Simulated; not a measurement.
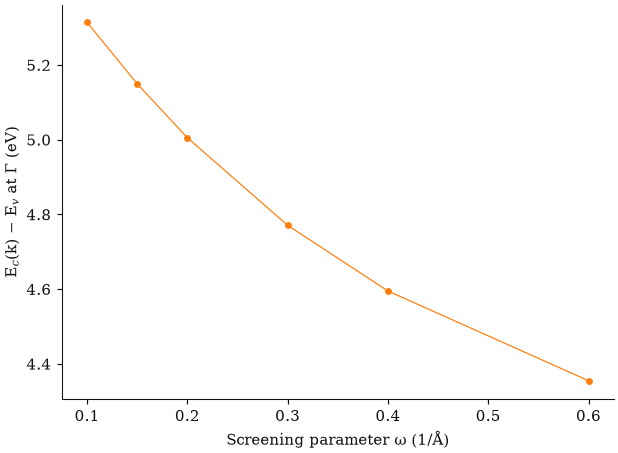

Lowest conduction level at Γ, counted from the valence-band top at Γ.

System: CsCl-type CsI, space group Pm-3m, 2 atoms in the cell; cubic a = 4.567 Å. The screening parameter of a hybrid of HSE form with 25 % short-range exact exchange is varied; a larger ω cuts the exact exchange off at shorter range. Level of theory: built-in PAW, no spin polarisation, no spin-orbit coupling, 3×3×3 k mesh, 420 eV cutoff, Fermi-Dirac smearing of 0.05 eV.

### How does this level move from ω = 0.1 Å⁻¹ to ω = 0.6 Å⁻¹?

Γ falls by 0.96 eV.

The values:
| screening | Γ (eV) |
| --- | --- |
| ω = 0.1 Å⁻¹ | 5.31 |
| ω = 0.15 Å⁻¹ | 5.15 |
| ω = 0.2 Å⁻¹ | 5.01 |
| ω = 0.3 Å⁻¹ | 4.77 |
| ω = 0.4 Å⁻¹ | 4.59 |
| ω = 0.6 Å⁻¹ | 4.35 |

The k mesh is coarse, so the values aren't converged, least of all with exact exchange. Spin-orbit coupling is left out, which matters for Cs and I. The PAW data sets were made with another functional. A mesh with an odd division misses points of the zone boundary, where a smaller gap can lie.

Cost: 6 timed runs behind this (inputs of 2 atoms) took 13 to 14 s of wall time each (median 14 s), on 2 threads of Intel Xeon at 2.7 GHz. Launch command: `dft run input.yaml --threads 2 --pin off --max-ram 5632MiB --backend cpu --events-out ev --progress --plain --runs-dir out`. The hosts were shared, and the program was a development build.
